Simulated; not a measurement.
# SnO$_{2}$: one change and its effect

System: SnO$_{2}$ (Fm-3m, 3 atoms in the cell).
Method of run 1: Kohn-Sham DFT of a periodic cell, revPBE, built-in PAW, no spin polarisation.

The structure derives from a Materials Project entry. Text and figures count atoms from 1; the logs count them from 0 in places.

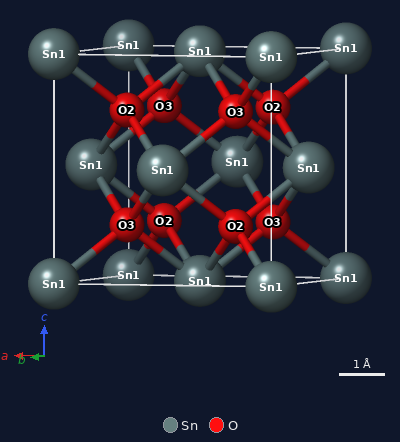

The structure as given in the input (ball-and-stick view of the cell 4 times as large as that of the calculation, set on its symmetry axes, seen at an oblique angle; atoms are numbered from 1 in the order of the input). An atom can appear more than once, as a periodic image. Near neighbours in the periodic cell (some may lie outside the picture): Sn has 8 O at 2.23 Å; O has 4 Sn at 2.23 Å.

Input, run 1:
```yaml
crystal:
  lattice:
    - [0.0, 2.57415, 2.57415]
    - [2.57415, 0.0, 2.57415]
    - [2.57415, 2.57415, 0.0]
  atoms:
    - { symbol: Sn, position: [0.0, 0.0, 0.0] }
    - { symbol: O, position: [0.75, 0.75, 0.75] }
    - { symbol: O, position: [0.25, 0.25, 0.25] }
hamiltonian:
  xc: revpbe
  pseudopotentials: { kind: paw }
kpoints:
  mp_grid: { grid: [9, 9, 9] }
scf:
  occupations: { method: fermi_dirac, width: 0.05 }
output:
  forces: true
  stress: true
  eigenvalues: true
relax:
  f_tol: 0.01
  max_steps: 40
  cell: { stress_tol: 0.05 }
```

Launched with:
```bash
dft run input.yaml --threads 2 --pin off --max-ram 5632MiB --backend cpu --events-out ev --progress --plain --runs-dir out
```

Hardware: 2 threads of Arm Neoverse V2, 24 GiB of memory available, shared host.

Output, shortened to warnings, some set-up lines, iterations and results (run 1):
```
Basis set: ecut = 420 eV, 645 PW (Γ), exchange–correlation on 50×50×50 points (8 copies of the dense FFT grid, shifted against one another)
Symmetry: 48 space group operations
k-points: 35 of 729
Initial density: superposition of atomic densities (neutral atoms: chi_scale 0, normalization atom), corrected by the library's trained network
[...]
SCF iter   1: F=—  HF=-7166.752654 eV  |F-HF|=—  |Δ(HF+E_count)|=         —  Δρ=6.82e-3  dr2=1.61e-2  ethr=1.77e-3  ⟨swp⟩=5.4  Hψ=2871  notcnv=0
SCF iter   2: F=—  HF=-7166.750100 eV  |F-HF|=—  |Δ(HF+E_count)|=   2.55e-3  Δρ=4.08e-3  dr2=3.21e-3  ethr=6.18e-5  ⟨swp⟩=2.1  Hψ=1210  notcnv=0
SCF iter   3: F=—  HF=-7166.749496 eV  |F-HF|=—  |Δ(HF+E_count)|=   6.04e-4  Δρ=1.08e-3  dr2=2.20e-4  ethr=1.23e-5  ⟨swp⟩=2.0  Hψ=875  notcnv=0
SCF iter   4: F=—  HF=-7166.749921 eV  |F-HF|=—  |Δ(HF+E_count)|=   4.25e-4  Δρ=1.23e-4  dr2=5.03e-6  ethr=8.48e-7  ⟨swp⟩=2.0  Hψ=942  notcnv=0
SCF iter   5: F=—  HF=-7166.749942 eV  |F-HF|=—  |Δ(HF+E_count)|=   2.08e-5  Δρ=3.43e-5  dr2=3.09e-7  ethr=1.93e-8  ⟨swp⟩=2.0  Hψ=1028  notcnv=0
[... 24 lines ...]
SCF iter   2: F=—  HF=-7166.753488 eV  |F-HF|=—  |Δ(HF+E_count)|=   5.59e-6  Δρ=1.67e-6  dr2=5.78e-10  ethr=7.57e-12  ⟨swp⟩=2.8  Hψ=1230  notcnv=0
SCF iter   3: F=—  HF=-7166.753488 eV  |F-HF|=—  |Δ(HF+E_count)|=  8.16e-10  Δρ=4.43e-7  dr2=6.92e-11  ethr=2.22e-12  ⟨swp⟩=2.0  Hψ=876  notcnv=0
SCF iter   4: F=-7166.753488 eV  HF=-7166.753488 eV  |F-HF|=9.09e-13  |Δ(HF+E_count)|=    0.00e0  Δρ=3.30e-7  dr2=1.92e-11  ethr=1.00e-12  ⟨swp⟩=6.3  Hψ=2769  notcnv=0
SCF 5 converged in 4 iterations: F = -7166.753488 eV  dr2 = 1.92e-11
relax step   5: F+E_penalty+E_count = -7166.75348835 eV  Δ(F+E_penalty+E_count) = -3.683e-10 eV  max|allowed force component| = 5.937e-17 eV/Å  Δτ_max = 0.0000 Å  P = +0.005 …
basis re-selected at this cell: Δ(F+E_penalty+E_count) = -3.683e-10 eV, ΔP = +0.001 GPa vs the last step (what re-selecting the basis moved, of the pressure what is left beyond the Pulay correction that the steps carried, after the strain that the cell walked since its last selection, with what the …
SCF converged after 4 iterations
Free energy (F): -7166.753488 eV
Harris-Foulkes:  -7166.753488 eV  (|F-HF|=9.09e-13)
Internal energy: -7166.752704 eV  (E = F + TS)
E sigma→0 (E₀):  -7166.753096 eV
Entropy (-TS):   -0.000785 eV (-0.262 meV/atom)
Fermi energy:    10.916089 eV
--- Per-component energies (eV) ---
  E_band       = -30.681237
  E_kinetic    = 539.189594
  E_local      = -1243.452957  (includes V_loc(G=0)·N_el)
  E_nonlocal   = 64.863839
  E_hartree    = 666.181445
  E_xc         = -527.920961
  E_vxc        = -281.054472  (∫ρ·V_xc dr)
  E_paw        = -4470.922683  (= ΣΔE_a)
  E_vpaw       = -442.594946  (= ΣTr[D̂ρ^β])
  E_aug_tail   = 0.004734  (compensation charges beyond the density's cutoff)
  E_ewald      = -2194.683784
  E_core_change = -0.011929  (= ΣΔE_core)
  E_smearing   = -0.000785  (= −TS)
  E_closure    = 0.000000  (closes the sum)
  Σ components = -7166.753488   (vs F -7166.753488, Δ=0.00e0)
--- Forces (eV/Å), atoms counted from 1 ---
  atom   1  Sn    -0.00000000    -0.00000000    -0.00000000
  atom   2  O      0.00000000     0.00000000     0.00000000
  atom   3  O     -0.00000000    -0.00000000    -0.00000000
  max |Σ_I F_I| component: 9.25e-18 eV/Å
--- Stress (GPa, compression-positive) ---
        0.005182      -0.000000      -0.000000
       -0.000000       0.005182      -0.000000
       -0.000000      -0.000000       0.005182
  P = ⅓ Tr σ = 0.0052 GPa (0.052 kbar)
--- Relaxed structure (3 steps of the walk, 3 accepted, 2 SCFs on fresh bases) ---
  F+E_penalty+E_count = -7166.75348835 eV   max|allowed force component| = 5.937e-17 eV/Å   (the final SCF, on the basis selected at the relaxed cell)
  cell:  # Å, volume = 34.5939 Å³
    - [-3.248299670970938e-34, 2.586165598770372, 2.586165598770372]
    - [2.586165598770372, 5.095372032895589e-34, 2.586165598770372]
    - [2.586165598770372, 2.586165598770372, 3.184607520559737e-35]
  atoms:
    - { symbol: Sn, position: [3.120667860285012e-35, -4.900195422653573e-35, -5.393787009295946e-35] }
[...]
```

Run 2 used a changed input.

The two runs side by side:

| quantity | run 1 | run 2 |
| --- | --- | --- |
| outcome | converged | converged |
| free energy per atom (eV) | −2388.9178 | −2390.0568 |
| gap on the mesh (eV) | 0.00 | 0.00 |
| pressure (GPa) | 0.01 | 0.01 |
| volume per atom (Å³) | 11.53 | 11.60 |
| largest force (eV/Å) | 0.000 | 0.000 |
| SCF iterations | 24 | 25 |
| irreducible k-points | 35 | 35 |
| wall time (shared host) | 3 s | 3 s |

What was changed in the input?

The change (lines with − go, lines with + come):
```diff
-  xc: revpbe
+  xc: rpbe
```

The total energies belong to different methods, so their difference says nothing on which is more stable or more accurate. The volume per atom goes from 11.53 to 11.60 Å³. The functional changes from revPBE to RPBE. The SCF takes 25 iterations over all geometry steps against 24.

Output, shortened to warnings, some set-up lines, iterations and results (run 2):
```
Basis set: ecut = 420 eV, 645 PW (Γ), exchange–correlation on 50×50×50 points (8 copies of the dense FFT grid, shifted against one another)
Symmetry: 48 space group operations
k-points: 35 of 729
Initial density: superposition of atomic densities (neutral atoms: chi_scale 0, normalization atom), corrected by the library's trained network
[...]
SCF iter   1: F=—  HF=-7170.165915 eV  |F-HF|=—  |Δ(HF+E_count)|=         —  Δρ=7.93e-3  dr2=2.14e-2  ethr=1.77e-3  ⟨swp⟩=5.3  Hψ=2877  notcnv=0
SCF iter   2: F=—  HF=-7170.162498 eV  |F-HF|=—  |Δ(HF+E_count)|=   3.42e-3  Δρ=4.67e-3  dr2=4.01e-3  ethr=8.23e-5  ⟨swp⟩=2.1  Hψ=1205  notcnv=0
SCF iter   3: F=—  HF=-7170.161720 eV  |F-HF|=—  |Δ(HF+E_count)|=   7.78e-4  Δρ=1.30e-3  dr2=3.18e-4  ethr=1.54e-5  ⟨swp⟩=2.0  Hψ=918  notcnv=0
SCF iter   4: F=—  HF=-7170.162190 eV  |F-HF|=—  |Δ(HF+E_count)|=   4.69e-4  Δρ=1.73e-4  dr2=9.06e-6  ethr=1.22e-6  ⟨swp⟩=2.0  Hψ=936  notcnv=0
SCF iter   5: F=—  HF=-7170.162225 eV  |F-HF|=—  |Δ(HF+E_count)|=   3.58e-5  Δρ=4.41e-5  dr2=6.12e-7  ethr=3.48e-8  ⟨swp⟩=2.0  Hψ=1021  notcnv=0
[... 25 lines ...]
SCF iter   3: F=—  HF=-7170.170313 eV  |F-HF|=—  |Δ(HF+E_count)|=   4.06e-5  Δρ=1.20e-5  dr2=3.06e-8  ethr=1.66e-10  ⟨swp⟩=2.0  Hψ=876  notcnv=0
SCF iter   4: F=—  HF=-7170.170314 eV  |F-HF|=—  |Δ(HF+E_count)|=   2.85e-7  Δρ=5.22e-7  dr2=6.03e-11  ethr=1.18e-10  ⟨swp⟩=2.0  Hψ=794  notcnv=0
SCF iter   5: F=-7170.170314 eV  HF=-7170.170314 eV  |F-HF|=4.27e-11  |Δ(HF+E_count)|=  9.62e-10  Δρ=1.85e-7  dr2=1.16e-11  ethr=1.00e-12  ⟨swp⟩=6.1  Hψ=2694  notcnv=0
SCF 5 converged in 5 iterations: F = -7170.170314 eV  dr2 = 1.16e-11
relax step   5: F+E_penalty+E_count = -7170.17031372 eV  Δ(F+E_penalty+E_count) = -2.580e-4 eV  max|allowed force component| = 5.474e-17 eV/Å  Δτ_max = 0.0000 Å  P = +0.011 …
basis re-selected at this cell: Δ(F+E_penalty+E_count) = -2.580e-4 eV, ΔP = +0.003 GPa vs the last step (what re-selecting the basis moved, of the pressure what is left beyond the Pulay correction that the steps carried, after the strain that the cell walked since its last selection, with what the …
SCF converged after 5 iterations
Free energy (F): -7170.170314 eV
Harris-Foulkes:  -7170.170314 eV  (|F-HF|=4.27e-11)
Internal energy: -7170.169528 eV  (E = F + TS)
E sigma→0 (E₀):  -7170.169921 eV
Entropy (-TS):   -0.000786 eV (-0.262 meV/atom)
Fermi energy:    10.849341 eV
--- Per-component energies (eV) ---
  E_band       = -32.395124
  E_kinetic    = 538.925581
  E_local      = -1249.640127  (includes V_loc(G=0)·N_el)
  E_nonlocal   = 64.208652
  E_hartree    = 668.586764
  E_xc         = -528.205180
  E_vxc        = -280.816927  (∫ρ·V_xc dr)
  E_paw        = -4473.977431  (= ΣΔE_a)
  E_vpaw       = -442.250597  (= ΣTr[D̂ρ^β])
  E_aug_tail   = 0.004704  (compensation charges beyond the density's cutoff)
  E_ewald      = -2190.056965
  E_core_change = -0.015525  (= ΣΔE_core)
  E_smearing   = -0.000786  (= −TS)
  E_closure    = 0.000000  (closes the sum)
  Σ components = -7170.170314   (vs F -7170.170314, Δ=0.00e0)
--- Forces (eV/Å), atoms counted from 1 ---
  atom   1  Sn    -0.00000000     0.00000000     0.00000000
  atom   2  O      0.00000000     0.00000000     0.00000000
  atom   3  O     -0.00000000    -0.00000000    -0.00000000
  max |Σ_I F_I| component: 9.25e-18 eV/Å
--- Stress (GPa, compression-positive) ---
        0.011259      -0.000000      -0.000000
       -0.000000       0.011259      -0.000000
       -0.000000      -0.000000       0.011259
  P = ⅓ Tr σ = 0.0113 GPa (0.113 kbar)
--- Relaxed structure (3 steps of the walk, 3 accepted, 2 SCFs on fresh bases) ---
  F+E_penalty+E_count = -7170.17031372 eV   max|allowed force component| = 5.474e-17 eV/Å   (the final SCF, on the basis selected at the relaxed cell)
  cell:  # Å, volume = 34.8136 Å³
    - [0.0, 2.591629256113734, 2.591629256113734]
    - [2.591629256113734, 4.58583482960603e-34, 2.591629256113734]
    - [2.591629256113734, 2.591629256113734, 6.3692150411194866e-34]
  atoms:
    - { symbol: Sn, position: [-3.615071275194891e-35, 6.836405840650387e-35, 3.038673205267118e-35] }
    - { symbol: O, position: [0.75, 0.75, 0.75] }
[...]
```

For both runs: Points of doubt noted for this run: forces on files of another functional.
